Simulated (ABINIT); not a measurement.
# Run report: WSi₂, band-structure run

WSi₂ (I4/mmm, 3 atoms in the cell), computed with Kohn-Sham DFT of a periodic cell, PBE, JTH PAW PBE v2.0 (ABINIT 10.8.3).

The structure derives from an entry of the Crystallography Open Database. The run did not end well.

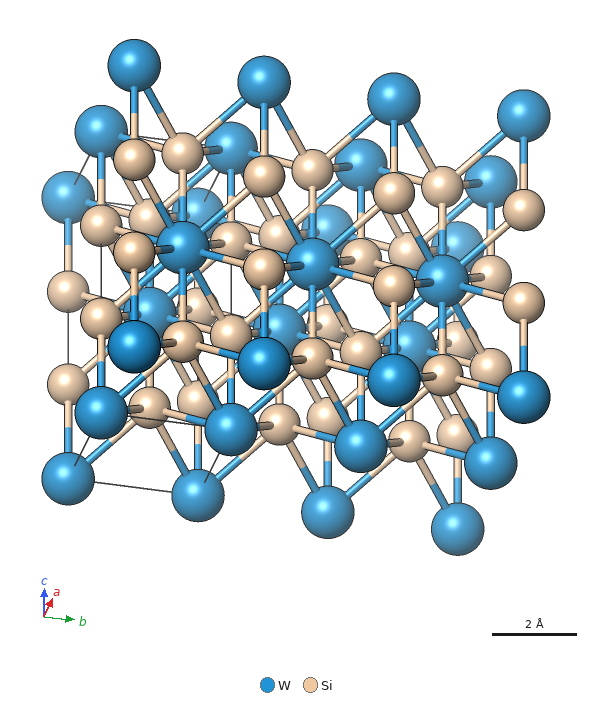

Figure 1. The structure (ball-and-stick view of the cell 2 times as large as that of the calculation, set on its symmetry axes, repeated 2 × 3 × 1, seen at an oblique angle). An atom can appear more than once, as a periodic image.

## The input
```
ndtset 2

pp_dirpath "./"
pseudos "W.GGA_PBE-JTH.xml, Si.GGA_PBE-JTH.xml"

acell 4.5267083761 4.5267083761 4.5267083761 Angstrom
rprim
    -0.3549820016     0.3549820016     0.8648558013
     0.3549820016    -0.3549820016     0.8648558013
     0.3549820016     0.3549820016    -0.8648558013
ntypat 2
znucl 74 14
natom 3
typat 1 2 2
xred
     0.0000000000     0.0000000000     0.0000000000
     0.6653000000     0.6653000000     0.0000000000
     0.3347000000     0.3347000000     0.0000000000

ecut 16.0
pawecutdg 32.0
pawxcdev 0

ixc 11

occopt 3
tsmear 0.05 eV

nstep 100

iomode 3
prtwf 0
prteig 0
prtebands 0
enunit 1
prtden1 1

kptopt1 1
ngkpt1 10 10 10
nshiftk1 1
shiftk1 0.0 0.0 0.0
nband1 15
tolvrs1 1.0e-9

iscf2 -2
getden2 1
nband2 21
nbdbuf2 4
tolwfr2 1.0e-11
kptopt2 -10
ndivsm2 6
prteig2 1
prtvol2 -3
kptbounds2
     0.0000000000     0.0000000000     0.0000000000
     0.0000000000     0.0000000000     0.5000000000
    -0.0842355210     0.0842355210     0.5000000000
    -0.2921177605     0.2921177605     0.2921177605
     0.0000000000     0.0000000000     0.0000000000
     0.5000000000     0.5000000000    -0.5000000000
     0.2921177605     0.7078822395    -0.2921177605
     0.0000000000     0.5000000000     0.0000000000
     0.2500000000     0.2500000000     0.2500000000
     0.5000000000     0.5000000000    -0.0842355210
     0.5000000000     0.5000000000    -0.5000000000
```

Machine: 1 thread of Arm Neoverse N1, 24 GiB of memory available, shared host.

Command:
```bash
abinit run.abi > log 2>&1
```

## Log
```
.Version 10.8.3 of ABINIT
 DATASET    1 : space group I4/m m m (#139); Bravais tI (body-center tetrag.)
================================================================================
 Values of the parameters that define the memory need for DATASET  1.
     intxc =       0    ionmov =       0      iscf =      17    lmnmax =      18
     lnmax =       6     mgfft =      32  mpssoang =       3    mqgrid =    3001
     natom =       3  nloc_mem =       2    nspden =       1   nspinor =       1
    nsppol =       1      nsym =      16    n1xccc =       1    ntypat =       2
    occopt =       3   xclevel =       2
       mpw =         850          nfft =       32768          nkpt =         102
 PAW method is used; the additional fine FFT grid is defined by:
   mgfftf=        45    nfftf =     91125
================================================================================
================================================================================

 DATASET    2 : space group I4/m m m (#139); Bravais tI (body-center tetrag.)
================================================================================
 Values of the parameters that define the memory need for DATASET  2.
     intxc =       0    ionmov =       0      iscf =      -2    lmnmax =      18
     lnmax =       6     mgfft =      32  mpssoang =       3    mqgrid =    3001
     natom =       3  nloc_mem =       2    nspden =       1   nspinor =       1
    nsppol =       1      nsym =      16    n1xccc =       1    ntypat =       2
    occopt =       3   xclevel =       2
       mpw =         857          nfft =       32768          nkpt =         213
 PAW method is used; the additional fine FFT grid is defined by:
   mgfftf=        45    nfftf =     91125
================================================================================
================================================================================

--------------------------------------------------------------------------------
------------- Echo of variables that govern the present computation ------------
--------------------------------------------------------------------------------
 -outvars: echo values of preprocessed input variables --------
            acell      8.5542390827E+00  8.5542390827E+00  8.5542390827E+00 Bohr
              amu      1.83850000E+02  2.80855000E+01
             ecut      1.60000000E+01 Hartree
           enunit           1
           getden1          0
           getden2          1
             iscf1         17
             iscf2         -2
              ixc          11
           jdtset        1    2
           kptopt1          1
           kptopt2        -10
         kptrlatt       10    0    0      0   10    0      0    0   10
          kptrlen1     6.07320182E+01
          kptrlen2     3.00000000E+01
            natom           3
            nband1         15
            nband2         21
           nbdbuf1          0
           nbdbuf2          4
           ndtset           2
           ndivsm1          0
           ndivsm2          6
            ngfft          32      32      32
          ngfftdg          45      45      45
             nkpt1        102
             nkpt2        213
            nstep         100
             nsym          16
           ntypat           2
           occopt           3
        pawecutdg      3.20000000E+01 Hartree
         pawxcdev           0
        prtebands           0
           prteig1          0
           prteig2          1
           prtvol1          0
           prtvol2         -3
            prtwf           0
            rprim     -3.5498200160E-01  3.5498200160E-01  8.6485580130E-01
                       3.5498200160E-01 -3.5498200160E-01  8.6485580130E-01
                       3.5498200160E-01  3.5498200160E-01 -8.6485580130E-01
           shiftk1     0.00000000E+00  0.00000000E+00  0.00000000E+00
           shiftk2     5.00000000E-01  5.00000000E-01  5.00000000E-01
          spgroup         139
           tolvrs1     1.00000000E-09
           tolvrs2     0.00000000E+00
           tolwfr1     0.00000000E+00
           tolwfr2     1.00000000E-11
           tsmear      1.83746611E-03 Hartree
            typat      1  2  2
           useylm           1
           xangst      0.0000000000E+00  0.0000000000E+00  0.0000000000E+00
                       9.3843671544E-17 -4.5980333231E-17  5.2092324698E+00
                       7.3290081236E-18  1.6750143136E-17  2.6206675299E+00
            xcart      0.0000000000E+00  0.0000000000E+00  0.0000000000E+00
                       1.7733883787E-16 -8.6890236985E-17  9.8440226941E+00
                       1.3849818128E-17  3.1653183097E-17  4.9523438986E+00
             xred      0.0000000000E+00  0.0000000000E+00  0.0000000000E+00
                       6.6530000000E-01  6.6530000000E-01  1.4893066872E-17
                       3.3470000000E-01  3.3470000000E-01  7.4924236915E-18
            znucl       74.00000   14.00000

================================================================================

 chkinp: Checking input parameters for consistency, jdtset=   1.

 chkinp: Checking input parameters for consistency, jdtset=   2.

================================================================================
== DATASET  1 ==================================================================

--- !DatasetInfo
iteration_state: {dtset: 1, }
dimensions: {natom: 3, nkpt: 102, mband: 15, nsppol: 1, nspinor: 1, nspden: 1, mpw: 850, }
cutoff_energies: {ecut:  16.0, pawecutdg:  32.0, }
electrons: {nelect:   2.20000000E+01, charge:   0.00000000E+00, occopt:   3.00000000E+00, tsmear:   1.83746611E-03, }
meta: {optdriver: 0, ionmov: 0, optcell: 0, iscf: 17, paral_kgb: 0, }
...

 Exchange-correlation functional for the present dataset will be:
  GGA: Perdew-Burke-Ernzerhof functional - ixc=11
  J.P.Perdew, K.Burke, M.Ernzerhof, PRL 77, 3865 (1996)

 Real(R)+Recip(G) space primitive vectors, cartesian coordinates (Bohr,Bohr^-1):
 R(1)= -3.0366009  3.0366009  7.3981833  G(1)=  0.0000000  0.1646578  0.0675842
 R(2)=  3.0366009 -3.0366009  7.3981833  G(2)=  0.1646578  0.0000000  0.0675842
 R(3)=  3.0366009  3.0366009 -7.3981833  G(3)=  0.1646578  0.1646578  0.0000000
 Unit cell volume ucvol=  2.7287297E+02 bohr^3
 Angles (23,13,12)=  1.38415317E+02  1.38415317E+02  6.02675125E+01 degrees

 Coarse grid specifications (used for wave-functions):

 getcut: wavevector=  0.0000  0.0000  0.0000  ngfft=  32  32  32
         ecut(hartree)=     16.000   => boxcut(ratio)=   2.07753

 Fine grid specifications (used for densities):

 getcut: wavevector=  0.0000  0.0000  0.0000  ngfft=  45  45  45
         ecut(hartree)=     32.000   => boxcut(ratio)=   2.02200

--- Pseudopotential description ------------------------------------------------
- pspini: atom type   1  psp file is ./W.GGA_PBE-JTH.xml
 Pseudopotential format is: paw10
 basis_size (lnmax)=  6 (lmn_size= 18), orbitals=   0   0   1   1   2   2
 Spheres core radius: rc_sph= 2.41188978
 Shapefunction is BESSEL type: shapef(r,l)=aa(1,l)*jl(q(1,l)*r)+aa(2,l)*jl(q(2,l)*r)
 Radius for shape functions =  2.10354610
 Compensation charge density is not taken into account in XC energy/potential

- pspini: atom type   2  psp file is ./Si.GGA_PBE-JTH.xml
 Pseudopotential format is: paw10
 basis_size (lnmax)=  4 (lmn_size=  8), orbitals=   0   0   1   1
 Spheres core radius: rc_sph= 1.90944987
 Shapefunction is BESSEL type: shapef(r,l)=aa(1,l)*jl(q(1,l)*r)+aa(2,l)*jl(q(2,l)*r)
 Radius for shape functions =  1.60149249
 Compensation charge density is not taken into account in XC energy/potential

   1.24381609E+03                                ecore*ucvol(ha*bohr**3)
--------------------------------------------------------------------------------

================================================================================

--- !BeginCycle
iteration_state: {dtset: 1, }
solver: {iscf: 17, nstep: 100, nline: 4, wfoptalg: 10, }
tolerances: {tolvrs: 1.00E-09, }
...

     iter   Etot(hartree)      deltaE(h)  residm     nres2
 ETOT  1  -75.235672295186    -7.524E+01 9.588E+00 5.573E+00
 ETOT  2  -77.049587162488    -1.814E+00 4.888E-02 3.802E+00
 ETOT  3  -77.043024150540     6.563E-03 2.912E-02 1.055E+00
 ETOT  4  -77.040999539072     2.025E-03 6.621E-03 1.117E-01
 ETOT  5  -77.041323057799    -3.235E-04 4.075E-03 5.512E-03
 ETOT  6  -77.041734541668    -4.115E-04 3.260E-03 5.375E-03
 ETOT  7  -77.041859310655    -1.248E-04 1.751E-03 3.351E-04
 ETOT  8  -77.041915640534    -5.633E-05 9.733E-04 1.178E-03
 ETOT  9  -77.041941158179    -2.552E-05 6.694E-04 1.024E-05
 ETOT 10  -77.041954673885    -1.352E-05 4.782E-04 1.315E-04
 ETOT 11  -77.041960916414    -6.243E-06 2.624E-04 6.868E-06
 ETOT 12  -77.041964445084    -3.529E-06 1.643E-04 1.262E-05
 ETOT 13  -77.041966525992    -2.081E-06 1.451E-04 2.229E-07
 ETOT 14  -77.041967843547    -1.318E-06 9.438E-05 2.122E-06
 ETOT 15  -77.041968664158    -8.206E-07 1.530E-04 3.334E-07
 ETOT 16  -77.041969202063    -5.379E-07 1.506E-04 3.774E-07
 ETOT 17  -77.041969553872    -3.518E-07 2.147E-04 4.157E-07
 ETOT 18  -77.041969787596    -2.337E-07 2.021E-04 3.663E-07
 ETOT 19  -77.041969943750    -1.562E-07 2.484E-04 2.764E-07
 ETOT 20  -77.041970048084    -1.043E-07 2.199E-04 7.867E-09
 ETOT 21  -77.041970119409    -7.133E-08 2.330E-04 4.727E-10

 At SCF step   21       nres2   =  4.73E-10 < tolvrs=  1.00E-09 =>converged.

 Cartesian components of stress tensor (hartree/bohr^3)
  sigma(1 1)= -9.69777184E-05  sigma(3 2)=  0.00000000E+00
  sigma(2 2)= -9.69777184E-05  sigma(3 1)=  0.00000000E+00
  sigma(3 3)= -1.08349715E-04  sigma(2 1)=  0.00000000E+00

--- !ResultsGS
iteration_state: {dtset: 1, }
comment   : Summary of ground state results
lattice_vectors:
- [ -3.0366009,   3.0366009,   7.3981833, ]
- [  3.0366009,  -3.0366009,   7.3981833, ]
- [  3.0366009,   3.0366009,  -7.3981833, ]
lattice_lengths: [   8.55424,    8.55424,    8.55424, ]
lattice_angles: [138.415, 138.415,  60.268, ] # degrees, (23, 13, 12)
lattice_volume:   2.7287297E+02
convergence: {deltae: -7.133E-08, res2:  4.727E-10, residm:  2.330E-04, diffor: null, }
etotal    :  -7.70419701E+01
entropy   :   0.00000000E+00
fermie    :   3.97001168E-01
cartesian_stress_tensor: # hartree/bohr^3
- [ -9.69777184E-05,   0.00000000E+00,   0.00000000E+00, ]
- [  0.00000000E+00,  -9.69777184E-05,   0.00000000E+00, ]
- [  0.00000000E+00,   0.00000000E+00,  -1.08349715E-04, ]
pressure_GPa:   2.9647E+00
xred      :
- [  0.0000E+00,   0.0000E+00,   0.0000E+00,  W]
- [  6.6530E-01,   6.6530E-01,   1.4893E-17, Si]
- [  3.3470E-01,   3.3470E-01,   7.4924E-18, Si]
cartesian_forces: # hartree/bohr
- [  3.46379128E-31,   3.46379128E-31,   2.13258005E-31, ]
- [  7.45143582E-20,   7.45143582E-20,   9.28123773E-04, ]
- [ -7.45143582E-20,  -7.45143582E-20,  -9.28123773E-04, ]
force_length_stats: {min:   5.34262086E-31, max:   9.28123773E-04, mean:   6.18749182E-04, }
...

 Integrated electronic density in atomic spheres:
 ------------------------------------------------
 Atom  Sphere_radius  Integrated_density
    1        2.41189         11.86056176
    2        1.90945          1.55543802
    3        1.90945          1.55543802

================================================================================

 ----iterations are completed or convergence reached----

 Mean square residual over all n,k,spin=   23.044E-08; max=  23.297E-05
 reduced coordinates (array xred) for    3 atoms
       0.000000000000      0.000000000000      0.000000000000
       0.665300000000      0.665300000000      0.000000000000
       0.334700000000      0.334700000000      0.000000000000
 rms dE/dt=  5.6064E-03; max dE/dt=  6.8664E-03; dE/dt below (all hartree)
    1      -0.000000000000     -0.000000000000     -0.000000000000
    2      -0.006866429797     -0.006866429797      0.006866429797
    3       0.006866429797      0.006866429797     -0.006866429797

 cartesian coordinates (angstrom) at end:
    1      0.00000000000000     0.00000000000000     0.00000000000000
    2      0.00000000000000    -0.00000000000000     5.20923246981822
    3      0.00000000000000     0.00000000000000     2.62066752990855

 cartesian forces (hartree/bohr) at end:
    1      0.00000000000000     0.00000000000000     0.00000000000000
    2      0.00000000000000     0.00000000000000     0.00092812377340
    3     -0.00000000000000    -0.00000000000000    -0.00092812377340
 frms,max,avg= 4.3752174E-04 9.2812377E-04   0.000E+00  0.000E+00  0.000E+00 h/b

 cartesian forces (eV/Angstrom) at end:
    1      0.00000000000000     0.00000000000000     0.00000000000000
    2      0.00000000000000     0.00000000000000     0.04772604333459
    3     -0.00000000000000    -0.00000000000000    -0.04772604333459
 frms,max,avg= 2.2498273E-02 4.7726043E-02   0.000E+00  0.000E+00  0.000E+00 e/A
 length scales=  8.554239082682  8.554239082682  8.554239082682 bohr
              =  4.526708376100  4.526708376100  4.526708376100 angstroms
 Fermi (or HOMO) energy (eV) =  10.80295   Average Vxc (eV)= -12.46086
 Eigenvalues (   eV  ) for nkpt= 102  k points:
 kpt#   1, nband= 15, wtk=  0.00100, kpt=  0.0000  0.0000  0.0000 (reduced coord)
 -63.07217  -27.32712  -27.30595  -27.30595   -3.29673    3.93617    7.04487    7.47955
   7.94852    7.94852   11.42669   13.54822   13.80219   13.88680   13.88680
 prteigrs : prtvol=0 or 1, do not print more k-points.

--- !EnergyTerms
iteration_state     : {dtset: 1, }
comment             : Components of total free energy in Hartree
kinetic             :  1.02295158252786E+01
hartree             :  1.59728941008722E+01
xc                  : -1.26062704584316E+01
Ewald energy        : -6.26385810874325E+01
psp_core            :  4.55822390585030E+00
local_psp           : -3.95728739670042E+01
PAW spherical_terms :  7.01524994053840E+00
internal            : -7.70418417403288E+01
'-kT*entropy'       : -1.25453903187958E-04
total_energy        : -7.70419671942320E+01
total_energy_eV     : -2.09641872647244E+03
...

--- !EnergyTermsDC
iteration_state     : {dtset: 1, }
comment             : '"Double-counting" decomposition of free energy'
band_energy         : -7.77740582372614E+00
Ewald energy        : -6.26385810874325E+01
psp_core            :  4.55822390585030E+00
xc_dc               : -2.07038726139180E+01
PAW spherical_terms :  9.51979095372032E+00
internal            : -7.70418446655061E+01
'-kT*entropy'       : -1.25453903187958E-04
total_energy_dc     : -7.70419701194093E+01
total_energy_dc_eV  : -2.09641880607057E+03
...

--- !EnergyTermsWithPAWCore
iteration_state     : {dtset: 1, }
comment             : 'Components of total free energy, including PAW core contributions'
Total energy        : -1.67230396118045E+04
Total energy DC     : -1.67230396147297E+04
Total energy (eV)   : -4.55057090083652E+05
Total energy DC (eV): -4.55057090163251E+05
...

 Cartesian components of stress tensor (hartree/bohr^3)
  sigma(1 1)= -9.69777184E-05  sigma(3 2)=  0.00000000E+00
  sigma(2 2)= -9.69777184E-05  sigma(3 1)=  0.00000000E+00
  sigma(3 3)= -1.08349715E-04  sigma(2 1)=  0.00000000E+00

-Cartesian components of stress tensor (GPa)         [Pressure=  2.9647E+00 GPa]
- sigma(1 1)= -2.85318298E+00  sigma(3 2)=  0.00000000E+00
- sigma(2 2)= -2.85318298E+00  sigma(3 1)=  0.00000000E+00
- sigma(3 3)= -3.18775867E+00  sigma(2 1)=  0.00000000E+00

================================================================================
== DATASET  2 ==================================================================

--- !DatasetInfo
iteration_state: {dtset: 2, }
dimensions: {natom: 3, nkpt: 213, mband: 21, nsppol: 1, nspinor: 1, nspden: 1, mpw: 857, }
cutoff_energies: {ecut:  16.0, pawecutdg:  32.0, }
electrons: {nelect:   2.20000000E+01, charge:   0.00000000E+00, occopt:   3.00000000E+00, tsmear:   1.83746611E-03, }
meta: {optdriver: 0, ionmov: 0, optcell: 0, iscf: -2, paral_kgb: 0, }
...

 mkfilename : getden/=0, take file _DEN from output of DATASET   1.

 Exchange-correlation functional for the present dataset will be:
  GGA: Perdew-Burke-Ernzerhof functional - ixc=11
  J.P.Perdew, K.Burke, M.Ernzerhof, PRL 77, 3865 (1996)

 Real(R)+Recip(G) space primitive vectors, cartesian coordinates (Bohr,Bohr^-1):
 R(1)= -3.0366009  3.0366009  7.3981833  G(1)=  0.0000000  0.1646578  0.0675842
 R(2)=  3.0366009 -3.0366009  7.3981833  G(2)=  0.1646578  0.0000000  0.0675842
 R(3)=  3.0366009  3.0366009 -7.3981833  G(3)=  0.1646578  0.1646578  0.0000000
 Unit cell volume ucvol=  2.7287297E+02 bohr^3
 Angles (23,13,12)=  1.38415317E+02  1.38415317E+02  6.02675125E+01 degrees

 Coarse grid specifications (used for wave-functions):

 getcut: wavevector=  0.0000  0.0000  0.0000  ngfft=  32  32  32
         ecut(hartree)=     16.000   => boxcut(ratio)=   2.07753

 Fine grid specifications (used for densities):

 getcut: wavevector=  0.0000  0.0000  0.0000  ngfft=  45  45  45
         ecut(hartree)=     32.000   => boxcut(ratio)=   2.02200
--------------------------------------------------------------------------------

================================================================================
```

## What the run reported

| quantity | value |
| --- | --- |
| outcome | stopped at the time limit |
| space group (tolerance 0.01 Å) | I4/mmm (139) |
| electrons treated | 22 |
| free energy | −2096.4188 eV |
| Fermi energy | 10.803 eV |
| gap on the k-point mesh | none (metallic) |
| pressure | 2.96 GPa |
| largest force (length of the vector) | 0.048 eV/Å |
| wall time | 8.6 min |
| peak memory | 0.16 GiB |

## What went wrong

The run was cut off by its time limit, so the output is incomplete.
